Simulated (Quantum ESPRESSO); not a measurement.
## Energy of LiBe along an even scaling of the cell

System: LiBe (2 atoms in the cell).
Method: Kohn-Sham DFT of a periodic cell, PBE, SSSP 1.3 efficiency PBE, no spin polarisation (Quantum ESPRESSO 7.5).

The 7 runs differ only in the geometry, by an even scaling of the cell at fixed fractional positions. The structure derives from a Materials Project entry.

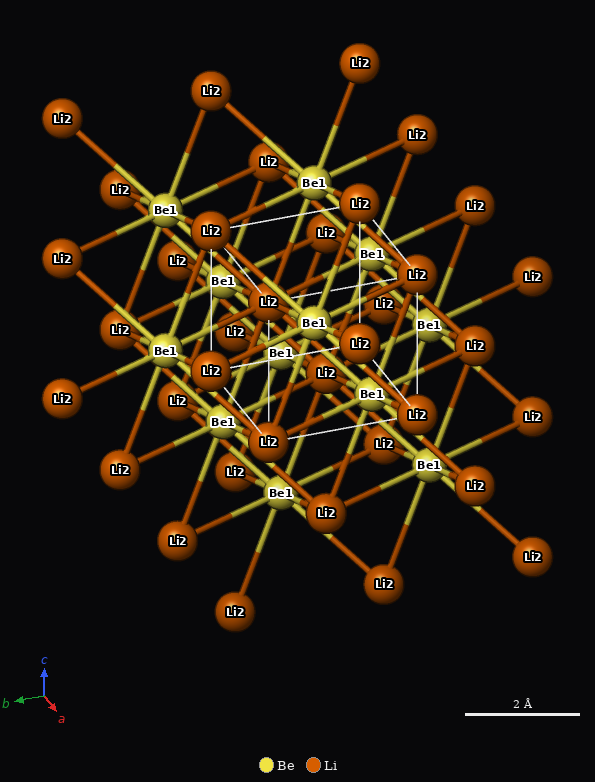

Figure 1. The structure of run 4 (ball-and-stick view of the cell of the calculation, repeated 3 × 2 × 2, seen at an oblique angle; atoms are numbered from 1 in the order of the input). An atom can appear more than once, as a periodic image.

**Input of run 4**
```
&CONTROL
  calculation = 'scf'
  prefix = 'pwscf'
  outdir = './tmp'
  pseudo_dir = './pseudo'
  tstress = .true.
  disk_io = 'nowf'
/
&SYSTEM
  ibrav = 0
  nat = 2
  ntyp = 2
  ecutwfc = 55
  ecutrho = 440
  nbnd = 9
  occupations = 'smearing'
  smearing = 'fd'
  degauss = 0.00367493
/
&ELECTRONS
  conv_thr = 4d-10
  electron_maxstep = 120
  mixing_beta = 0.5
/
ATOMIC_SPECIES
Be     9.0122 be_pbe_v1.4.uspp.F.UPF
Li     6.9400 li_pbe_v1.4.uspp.F.UPF
CELL_PARAMETERS angstrom
   2.8111530000    0.0000000000    0.0000000000
   0.0000000000    2.8111530000    0.0000000000
   0.0000000000    0.0000000000    2.8111530000
ATOMIC_POSITIONS crystal
Be     0.5000000000    0.5000000000    0.5000000000
Li     0.0000000000    0.0000000000    0.0000000000
K_POINTS automatic
9 9 9 0 0 0
```

Command:
```bash
OMP_NUM_THREADS=1 pw.x -in pw.in > pw.out
```

Run 2 differs from it as follows:
```diff
-   2.8111530000    0.0000000000    0.0000000000
-   0.0000000000    2.8111530000    0.0000000000
-   0.0000000000    0.0000000000    2.8111530000
+   2.7731597886    0.0000000000    0.0000000000
+   0.0000000000    2.7731597886    0.0000000000
+   0.0000000000    0.0000000000    2.7731597886
```

**Results, with one run withheld**

| run | volume per atom (Å³) | free energy per atom, from the lowest run given (meV) | pressure (GPa) |
| --- | --- | --- | --- |
| 1 | 10.441 | 8.83 | 3.92 |
| 2 | 10.663 | ? | ? |
| 3 | 10.886 | 1.38 | 1.52 |
| 4 | 11.108 | 0.00 | 0.47 |
| 5 | 11.330 | 0.01 | −0.48 |
| 6 | 11.552 | 1.28 | −1.35 |
| 7 | 11.774 | 3.70 | −2.15 |

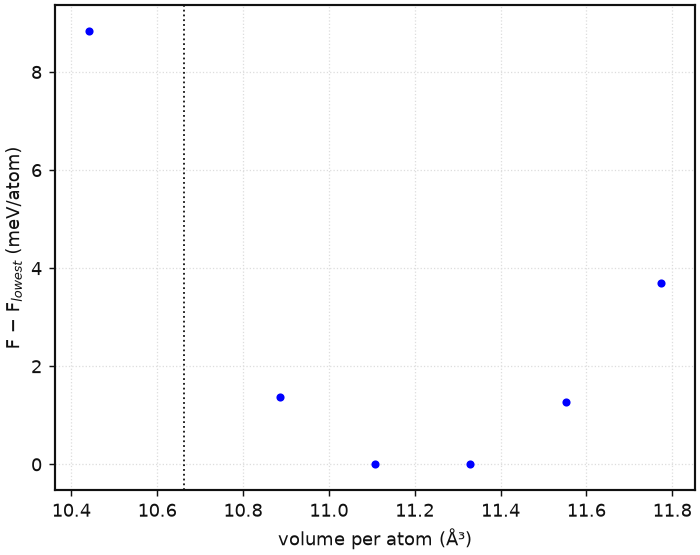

Figure 2. Free energy per atom of the runs given; the dotted line marks run 2.

Fit the runs given and predict run 2.

A cubic polynomial in V^(−2/3) (the Birch–Murnaghan form), fitted to the 6 runs given, misses them by under 0.01 meV per atom. With x = V^(−2/3) − 0.20016 Å⁻², it reads F = −0.12464 + 113.58 x + 95025 x² − 1.0821e+05 x³ (meV per atom). At run 2 it gives 4.28 meV per atom, and the run itself gives 4.27. The slope of the fit gives a pressure −dF/dV of 2.67 GPa there, and the run prints 2.66 GPa. The fit has its minimum at 11.217 Å³ per atom, where V d²F/dV² gives 48.1 GPa: the bulk modulus at this level, since symmetry fixes the shape and the positions.

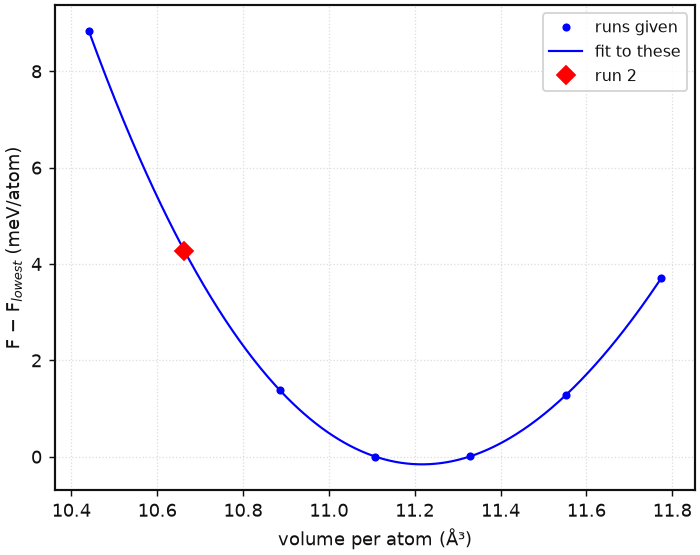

Figure 3. The fit and the withheld run.

**Some lines of the output (run 2)**
```
[...]
     unit-cell volume          =     143.9200 (a.u.)^3
     number of k points=    35  Fermi-Dirac smearing, width (Ry)=  0.0037
     total energy              =     -42.66958030 Ry
     total energy              =     -42.66134880 Ry
     total energy              =     -42.66252161 Ry
     total energy              =     -42.66268586 Ry
     total energy              =     -42.66268610 Ry
     total energy              =     -42.66268617 Ry
     the Fermi energy is     4.1010 ev
!    total energy              =     -42.66268617 Ry
     The total energy is F=E-TS. E is the sum of the following terms:
     Computing stress (Cartesian axis) and pressure
          total   stress  (Ry/bohr**3)                   (kbar)     P=       26.63
```

Run times: 7 timed runs behind this (PBE single point; inputs of 2 atoms) took 4.4 to 5.2 s of wall time each (median 4.6 s), on one thread of Arm Neoverse V2. The hosts were shared, so the times are rough.
